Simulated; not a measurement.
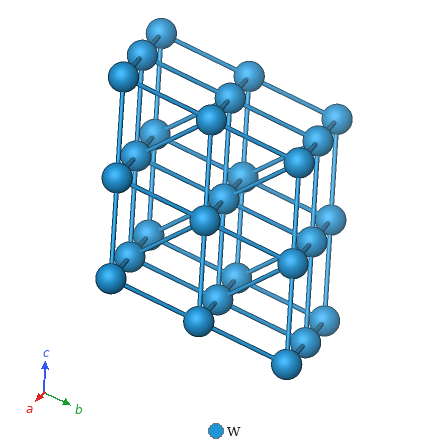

System: W, space group Im-3m (No. 229). The picture shows the cell.

Structure:
```
CELL_PARAMETERS angstrom
-3.15436 -3.15436 3.15436
-3.15436 3.15436 -3.15436
3.15436 -3.15436 -3.15436
ATOMIC_POSITIONS crystal
W 0.50000 0.50000 0.50000
W 0.00000 0.50000 0.50000
W 0.50000 0.00000 0.50000
W 0.00000 0.00000 0.50000
W 0.50000 0.50000 0.00000
W 0.00000 0.50000 0.00000
W 0.50000 0.00000 0.00000
W 0.00000 0.00000 0.00000
```

Computed with an electronic-structure code: one atom of a crystal moved along a line, all else fixed, by plane-wave density functional theory with PAW datasets, free energies less that of the undisturbed cell; scalar-relativistic. Level: PBEsol, no spin polarisation.

- wave cutoff: 420 eV
- k mesh: 14×14×14
- occupations: Gaussian
- smearing width: 0.15 eV
- k shift: (0, 0, 0) (mesh steps)
- start: relaxed
- moved atom: 1
- direction: (0.5774, 0.5774, −0.5774) (Cartesian unit vector)

Describe the result: the energy change and force along the direction (sum over moved atoms) against displacement. The displacement takes the values −0.1000, −0.0333, 0.0000, 0.0667 Å.

The energy rises on both sides of the starting structure, which is therefore the lowest of these points. The energy change is 0.0890 eV/cell at displacement −0.1000 Å and 0.0397 eV/cell at 0.0667 Å; the lowest computed point is at displacement 0.0000 Å (0.0000 eV/cell), and no other minimum shows among the points. The force along the direction (sum over moved atoms) falls from 1.77 eV/Å at displacement −0.1000 Å to −1.19 eV/Å at 0.0667 Å, and changes sign near 0.000 Å.

```
displacement (Å)  energy change (eV/cell)  force along the direction (sum over moved atoms) (eV/Å)
         -0.1000                   0.0890                                                     1.77
         -0.0333                   0.0099                                                     0.59
          0.0000                   0.0000                                                     0.00
          0.0667                   0.0397                                                    -1.19
```

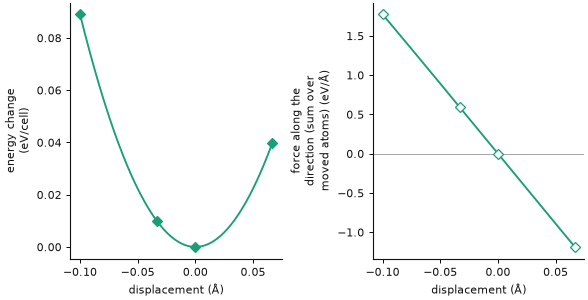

Time and hardware: 4 of the runs behind this (PBEsol single point; inputs of 8 atoms) needed 18 s to 1.7 min of wall time each, on one thread of Intel Xeon 6975P-C (Granite Rapids). Launch command: `dft run input.yaml --threads 1 --pin off --max-ram 2560MiB --backend cpu --events-out ev --progress --plain --runs-dir out`. The hosts were shared with other jobs. The program was a development build.
